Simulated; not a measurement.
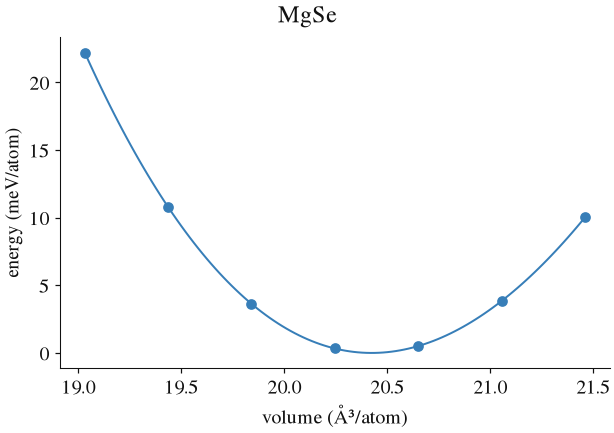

Plotted: energy against volume for MgSe, space group Fm-3m (No. 225).

Cell as given: a = 3.854 Å, b = 3.854 Å, c = 3.854 Å, α = 60.00°, β = 60.00°, γ = 60.00°; 2 atoms.

How it was computed, with an electronic-structure code: plane-wave DFT, no spin polarisation; energies at scaled volumes of the given cell, shape and fractions fixed, counted from the fit's minimum, third-order Birch-Murnaghan fit. Level: PBE0.

- k mesh: 6×6×6
- occupations: Fermi–Dirac
- smearing width: 0.05 eV
- potentials: built-in PAW
- wave cutoff: 420 eV
- density cutoff: 1680 eV

This calculation gives: equilibrium volume 20.43 Å³/atom and bulk modulus 66.4 GPa.

Now Mg is replaced by Ca on all its sites, which gives CaSe in the same structure. How do these quantities change?

The equilibrium volume rises from 20.43 to 26.21 Å³/atom (+28 %) and the bulk modulus falls from 66.4 to 50.8 GPa (−23 %).

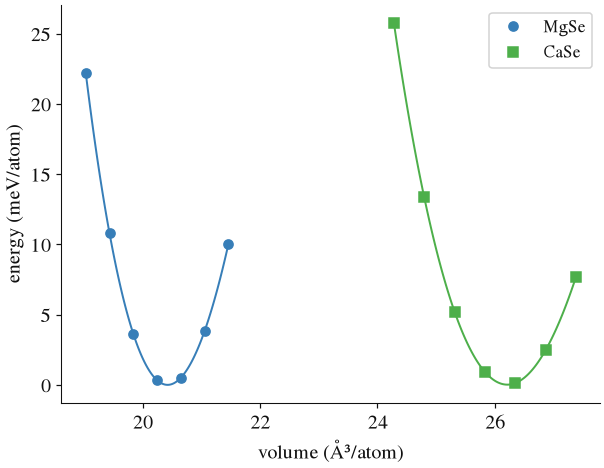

The two results together.

V0 and the bulk modulus come from third-order Birch–Murnaghan fits.

Time and hardware: of two timed runs behind this (PBE0 equation of state; inputs of 2 atoms), the shorter took 83 s of wall time and the longer 2.5 min, on 2 threads of AMD EPYC 7R13 (Zen 3). The hosts were shared, so the times are rough. The program was a development build.
